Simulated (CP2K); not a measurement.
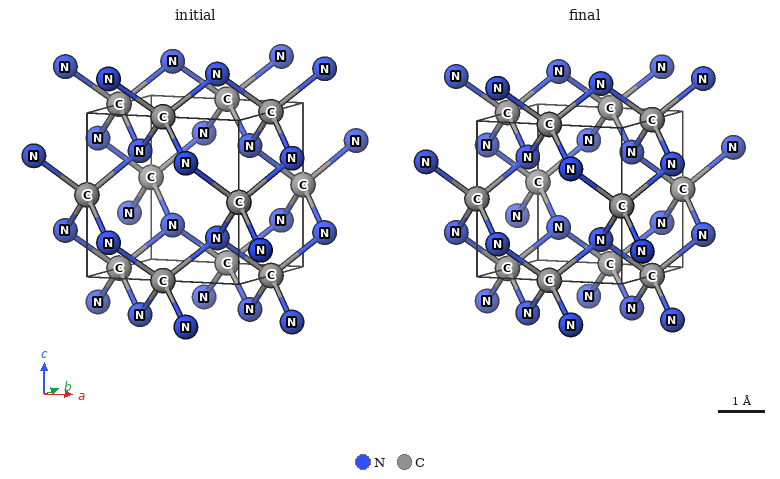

The structure of solid C$_{3}$N$_{4}$ (set up in P-43m) before (left) and after (right) a relaxation, at one scale.

A ball-and-stick model of the cell of the calculation, seen slightly off an axis.

The run lets cell and atoms move.

These are results of CP2K, Kohn-Sham DFT of a periodic cell, PBEsol, GTH-PBE with UZH-TZVP basis, not measurements.

The input:
```
&GLOBAL
  PROJECT c3n4_vcrelax
  RUN_TYPE CELL_OPT
  PRINT_LEVEL LOW
&END GLOBAL
&FORCE_EVAL
  METHOD QS
  STRESS_TENSOR ANALYTICAL
  &DFT
    BASIS_SET_FILE_NAME BASIS_MOLOPT_UZH
    POTENTIAL_FILE_NAME POTENTIAL_UZH
    &MGRID
      CUTOFF 450
      REL_CUTOFF 60
      NGRIDS 5
    &END MGRID
    &QS
      METHOD GPW
      EPS_DEFAULT 1.0E-10
      EXTRAPOLATION USE_PREV_P
    &END QS
    &KPOINTS
      SCHEME MONKHORST-PACK 8 8 8
      GAMMA_CENTERED T
    &END KPOINTS
    &SCF
      SCF_GUESS ATOMIC
      EPS_SCF 1.0E-6
      MAX_SCF 100
      ADDED_MOS 20
      CHOLESKY OFF
      EPS_EIGVAL 1.0E-7
      &DIAGONALIZATION ON
        ALGORITHM STANDARD
      &END DIAGONALIZATION
      &MIXING ON
        METHOD BROYDEN_MIXING
        ALPHA 0.4
        BETA 1.5
        NBUFFER 8
      &END MIXING
      &SMEAR ON
        METHOD FERMI_DIRAC
        ELECTRONIC_TEMPERATURE [K] 580.226
      &END SMEAR
    &END SCF
    &XC
      &XC_FUNCTIONAL
        &GGA_X_PBE_SOL
        &END GGA_X_PBE_SOL
        &GGA_C_PBE_SOL
        &END GGA_C_PBE_SOL
      &END XC_FUNCTIONAL
    &END XC
    &PRINT
      &KPOINTS ON
      &END KPOINTS
      &MULLIKEN ON
        &EACH
          CELL_OPT 0
        &END EACH
        ADD_LAST NUMERIC
      &END MULLIKEN
      &MO ON
        ENERGIES T
        OCCUPATION_NUMBERS T
        &EACH
          QS_SCF 0
          CELL_OPT 0
        &END EACH
        ADD_LAST NUMERIC
      &END MO
      &LOWDIN ON
        &EACH
          CELL_OPT 0
        &END EACH
        ADD_LAST NUMERIC
      &END LOWDIN
      &HIRSHFELD ON
        SHAPE_FUNCTION DENSITY
        &EACH
          CELL_OPT 0
        &END EACH
        ADD_LAST NUMERIC
      &END HIRSHFELD
    &END PRINT
  &END DFT
  &SUBSYS
    &CELL
      A 3.6216165800 0.0000000000 0.0000000000
      B 0.0000000000 3.6216165800 0.0000000000
      C 0.0000000000 0.0000000000 3.6216165800
      PERIODIC XYZ
    &END CELL
    &COORD
      SCALED
      N   0.7543130000 0.2456870000 0.2456870000
      N   0.2456870000 0.7543130000 0.2456870000
      N   0.2456870000 0.2456870000 0.7543130000
      N   0.7543130000 0.7543130000 0.7543130000
      C   0.0000000000 0.5000000000 0.0000000000
      C   0.0000000000 0.0000000000 0.5000000000
      C   0.5000000000 0.0000000000 0.0000000000
    &END COORD
    &KIND N
      BASIS_SET TZVP-MOLOPT-PBE-GTH-q5
      POTENTIAL GTH-PBE-q5
    &END KIND
    &KIND C
      BASIS_SET TZVP-MOLOPT-PBE-GTH-q4
      POTENTIAL GTH-PBE-q4
    &END KIND
    &PRINT
      &ATOMIC_COORDINATES ON
      &END ATOMIC_COORDINATES
      &CELL ON
      &END CELL
      &SYMMETRY ON
      &END SYMMETRY
    &END PRINT
  &END SUBSYS
  &PRINT
    &FORCES ON
    &END FORCES
    &STRESS_TENSOR ON
    &END STRESS_TENSOR
  &END PRINT
&END FORCE_EVAL
&MOTION
  &CELL_OPT
    OPTIMIZER BFGS
    MAX_ITER 40
    MAX_FORCE [eV*angstrom^-1] 0.03
    RMS_FORCE [eV*angstrom^-1] 0.03
    MAX_DR 1.0E-2
    RMS_DR 1.0E-2
    EXTERNAL_PRESSURE [bar] 0.0
    PRESSURE_TOLERANCE [bar] 200
    KEEP_SPACE_GROUP T
  &END CELL_OPT
  &PRINT
    &TRAJECTORY ON
    &END TRAJECTORY
    &CELL ON
    &END CELL
    &FORCES ON
    &END FORCES
    &STRESS ON
    &END STRESS
    &RESTART OFF
    &END RESTART
    &RESTART_HISTORY OFF
    &END RESTART_HISTORY
  &END PRINT
&END MOTION
```

Launched with:
```bash
OMP_NUM_THREADS=1 cp2k.psmp -i c3n4_vcrelax.inp -o c3n4_vcrelax.out
```

**Describe what moved and what it gained.**

The largest moves relative to the cell, 0.008 Å, are those of N atoms. C stays in place. The drawn cell changes as follows: a = b = c 3.622 → 3.447 Å (−4.8 %); the volume changes by −13.8 %. Near-neighbour distances that change, for instance: C–N 1.559 → 1.487 Å. The space group stays P-43m (No. 215). The energy falls by 146 meV per atom in 7 geometry steps. The largest force component goes from 0.18 to 0.00028 eV/Å.

The PBEsol cell relaxation behind this (7 atoms in its input) took 17 min on one thread of Arm Neoverse N1. The host was shared with other jobs, which can slow a run.
